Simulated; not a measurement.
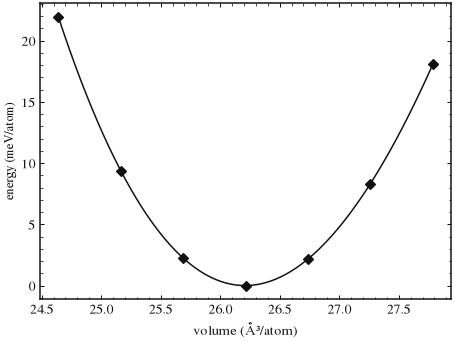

The figure shows the energy against volume for Sb, space group Im-3m (No. 229).

Structure:
```cif
data_structure
_symmetry_space_group_name_H-M 'P 1'
_symmetry_Int_Tables_number 1
_cell_length_a 3.2413
_cell_length_b 3.2413
_cell_length_c 3.2413
_cell_angle_alpha 109.471
_cell_angle_beta 109.471
_cell_angle_gamma 109.471
_cell_volume 26.21
loop_
_atom_site_label
_atom_site_type_symbol
_atom_site_fract_x
_atom_site_fract_y
_atom_site_fract_z
_atom_site_occupancy
Sb1 Sb 0.00000 0.00000 0.00000 1
```

Calculation: plane-wave DFT, no spin polarisation; energies at scaled volumes of the given cell, shape and fractions fixed, counted from the fit's minimum, third-order Birch-Murnaghan fit. Level: PBEsol.

```json
{"setting": "k mesh", "value": "10×10×10"}
{"setting": "occupations", "value": "Fermi–Dirac"}
{"setting": "smearing width", "value": "0.05 eV"}
{"setting": "potentials", "value": "built-in PAW"}
{"setting": "wave cutoff", "value": "420 eV"}
{"setting": "density cutoff", "value": "1680 eV"}
```

This calculation gives: equilibrium volume 26.21 Å³/atom and bulk modulus 67.4 GPa.

Now the level changes from PBEsol to r2SCAN. The second calculation uses wave cutoff 500.0 eV. What happens?

The equilibrium volume rises from 26.21 to 27.21 Å³/atom (+3.8 %) and the bulk modulus falls from 67.4 to 61.5 GPa (−8.8 %).

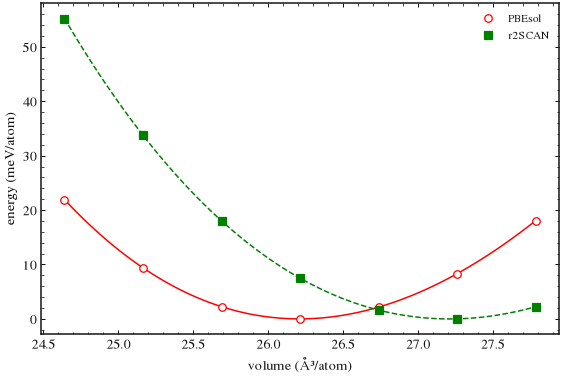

The two results together.

V0 and the bulk modulus come from third-order Birch–Murnaghan fits.

Wall-clock times: PBEsol single point (7 runs), 3.6 to 5.5 s each; r2SCAN single point (7 runs), 7 to 9.3 s each; PBEsol equation of state, 32 s; r2SCAN equation of state, 59 s. They ran on 2 threads of Intel Xeon at 2.5 GHz (Skylake/Cascade Lake). Each time covers all that its run computed. The hosts were shared, and the program was a development build.
